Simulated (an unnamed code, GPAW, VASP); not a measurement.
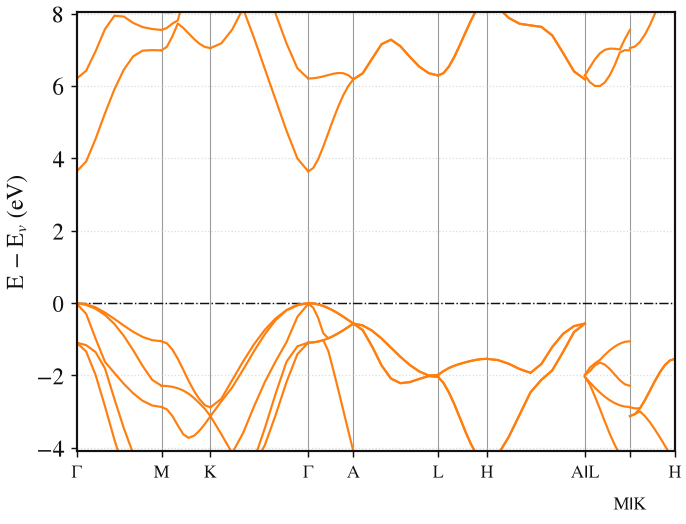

Band structure. Energies are counted from the top of the valence band.

**Which system does the plot belong to?**
A. TiSi, space group Amm2 (No. 38), 2 atoms in the primitive cell (a = 3.80 Å, b = 2.80 Å, c = 2.80 Å, α = 80.36°, β = 90.00°, γ = 90.00°); PBE
B. wurtzite GaN, space group P6_3mc, 4 atoms in the cell (a = 3.217 Å, c = 5.242 Å (hexagonal axes)); PBE0
C. CaHI, space group P4/nmm, 6 atoms in the cell (a = 4.071 Å, c = 8.941 Å (tetragonal axes)); LDA

B. The bands leave a gap. The gap along this path is 3.64 eV and direct: both edges lie at Γ. Two bands meet at the valence-band top at Γ: it is doubly degenerate (spin aside). The next level lies only 0.02 eV lower. The direct gaps are 8.04 eV at M, 8.28 eV at L and 9.93 eV at K. A hexagonal (primitive) lattice: the path Γ–M–K–Γ–A–L–H–A|L–M|K–H runs through the special points of its Brillouin zone.

Method: PBE0, VASP PAW PBE potentials, release 64 (Ga_d, N), no spin polarisation, no spin-orbit coupling, 8×8×6 k mesh, 450 eV cutoff (VASP).

The PAW data sets were made with another functional. The cell was derived from a database entry in an earlier step, so it needn't be the measured one.

How long it took:

- VASP: 177 min of wall time on 4 cores (one MPI rank each) of an Intel Xeon Platinum 8488C (Sapphire Rapids), started by `mpirun -np 4 vasp_std > vasp.out`.

The time is that of one run on a host shared with other jobs, which can slow it. VASP's time is the sum of 2 launches, one after the other.
